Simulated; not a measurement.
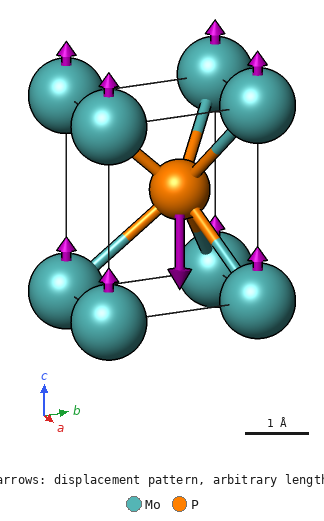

The lowest optical mode of a crystal of MoP relaxed at −3 GPa, space group P-6m2 (No. 187), at the zone centre. The purple arrows give the relative displacements of the atoms. Style: ball-and-stick. Shown: the cell of the calculation, slightly off an axis.

Method: DFT PBEsol, scalar-relativistic, plane waves, PAW. Set-up: plane-wave cutoff 420 eV; k-point mesh 18 × 18 × 14; occupations fermi dirac; smearing width 0.15 eV; target pressure -3 GPa; no spin polarisation.

The frequencies depend somewhat on the k-mesh and the smearing.

Q: Is this crystal at a minimum with respect to the drawn distortion?

A: Yes: this softest mode has a real frequency, and so have all others here. That speaks for this wave vector alone: the rest of the zone isn't judged here. This is the A₂″ mode at 395 cm⁻¹, the lowest optical level, infrared-active by symmetry. The P sublattice moves against the Mo sublattice, along c; the kinetic energy is shared as P 76 %, Mo 24 %. In this calculation the crystal has no gap, so free carriers would screen its infrared response.

Time and hardware: the PBEsol phonon run behind this took 2.2 min (wall time) on one thread of Arm Neoverse V1, with a peak memory of 1.1 GiB. Command: `dft run input.yaml --threads 1 --pin off --max-ram 3072MiB --backend cpu --events-out ev --progress --plain --runs-dir out`. The host was shared, so the time is rough. The program was a development build.
